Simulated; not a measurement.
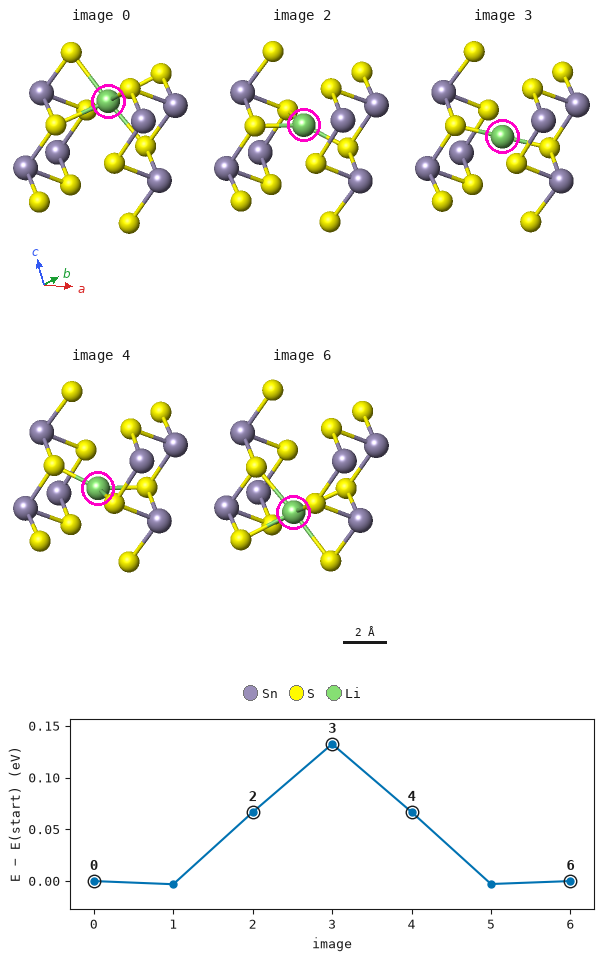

NEB run on a defect cell of composition LiSn4S8 (13 atoms in the cell). Images are numbered from 0 (start) to 6 (end). The picture is a ball-and-stick view of the atoms within 4.8 Å of the middle of the path, seen slightly off an axis. The moving atom is ringed, with any periodic copies. Bonds to atoms that aren't drawn are left out.

Level of theory: DFT PBE, scalar-relativistic, plane waves, PAW. Run with plane-wave cutoff 420 eV; k-point mesh 2 × 2 × 2; Gaussian smearing 0.02 eV; 5 movable images; climbing image.

Q: What happens along the path, and what is the barrier?

A: The Li atom travels furthest, 3.53 Å from end to end, along [0 −1 −1], on a straight line. At the highest image its nearest neighbour (S) is 2.26 Å away, against 2.75 Å at the start, and the surrounding atoms stand up to 0.10 Å off the mean of their end positions. The barrier is about 0.133 eV in both directions, with image 3 at the top; the ends have the same energy. The band converged in 8 iterations, with a climbing image at the top.

Limits of the set-up: the cell has an odd number of electrons but was run without spin polarisation; the k-point mesh is coarse for a cell with partly filled bands; the periodic images lie only 6.8 Å apart, so the values are limited by the cell's size.

Cost: 2.5 min on 4 threads of Arm Neoverse V1, with other jobs on the host, peak memory 1.6 GiB.
